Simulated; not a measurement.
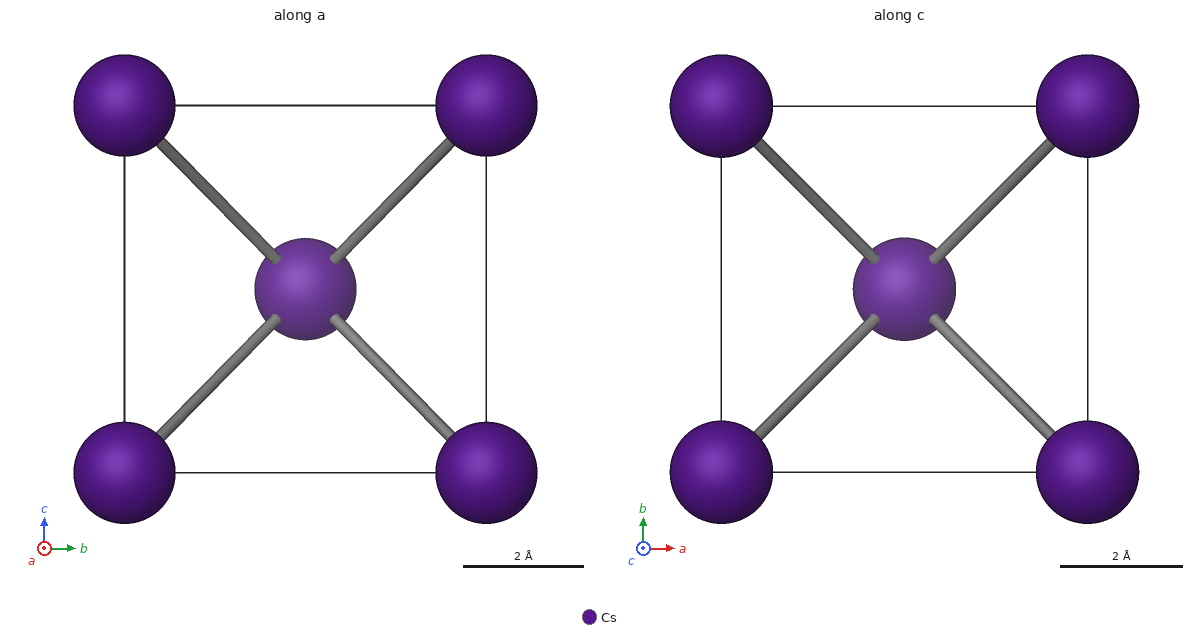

View along the a axis and along the c axis, drawn as a ball-and-stick model. The edges of the conventional unit cell are marked.

Cs, space group I4/mmm (No. 139), a = 6.04 Å, b = 6.04 Å, c = 6.14 Å, α = 90.00°, β = 90.00°, γ = 90.00°.

Setup: unnamed code, DFT PBE, scalar-relativistic, plane waves, PAW; a 420 eV plane-wave basis, k-points about 0.12 Å⁻¹ apart, Gaussian smearing of 0.15 eV, no spin polarisation.

Classify it as metallic or gapped, with the value.

Answer. No gap: in this calculation bands cross the Fermi level.

What is the computed pressure?

Answer. The computed pressure is 0.1 GPa, close to zero.

The model was built from a measured structure from the Crystallography Open Database. The cell was then strained or its atoms displaced on purpose. The program was used for an electronic-structure calculation on it.

The PBE single point behind this needed 9.1 s of wall time on one thread of Arm Neoverse V2, with a peak memory of 0.44 GiB. The host was shared, so the time is rough. The program was a development build.
